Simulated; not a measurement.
Here is a crystal structure:

```
Ta N
1.0
     5.18500    0.00000    0.00000
    -2.59250    4.49034    0.00000
     0.00000    0.00000    2.99524
Ta N
3 3
Direct
  0.00000 0.00000 0.00000
  0.33333 0.66667 0.50000
  0.66667 0.33333 0.50000
  0.50000 0.00000 0.00000
  0.50000 0.50000 0.00000
  0.00000 0.50000 0.00000
```

> Summarise the structure in words.

Formula: TaN. It is primitive hexagonal, space group P6/mmm (No. 191). Atoms per cell: 6 (3 Ta, 3 N). Each N atom is coordinated by six Ta in a distorted octahedral arrangement at 2.12 to 2.59 Å. Ta takes two kinds of site: 1a with six N and two Ta (2.59 Å to N, 3.00 Å to Ta); 2d with six N and five Ta (2.12 Å to N, 2.99 Å to Ta). Some metal-metal contacts may not be counted. The bonds build a three-dimensional framework.

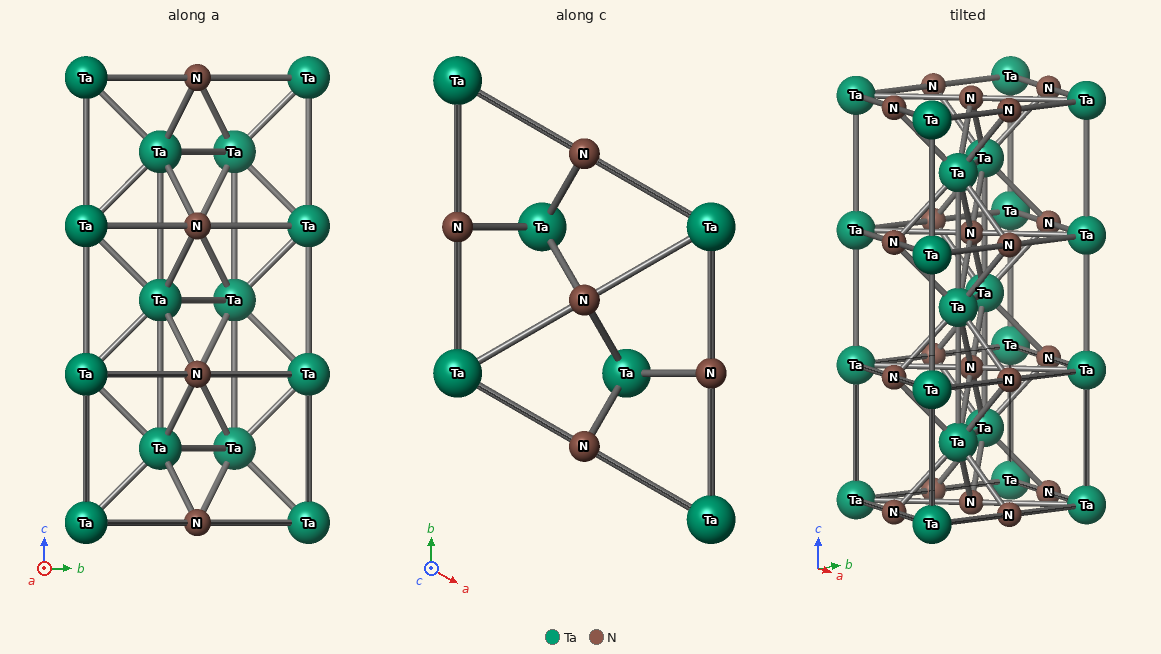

The image is a ball-and-stick drawing of a crystal, viewed along the a axis, along the c axis and slightly off an axis. Solid lines give the conventional unit cell, repeated here 1×1×3 times.

The structure was taken from a structure as deposited in the Crystallography Open Database. The cell was then strained or its atoms displaced on purpose. It was run through an electronic-structure code as a DFT input.

At this level of theory the cell isn't at rest (stretched, at -15 GPa), so its distances can differ from those at equilibrium, the more so the softer the solid.

The run behind this (6 atoms in its input) needed 1.7 min (wall time) on 2 threads of Arm Neoverse V1, with a peak memory of 0.82 GiB. Launch command: `dft run input.yaml --threads 2 --pin off --max-ram 8192MiB --backend cpu --events-out ev --progress --plain --runs-dir out`. The host was shared, and the program was a development build.
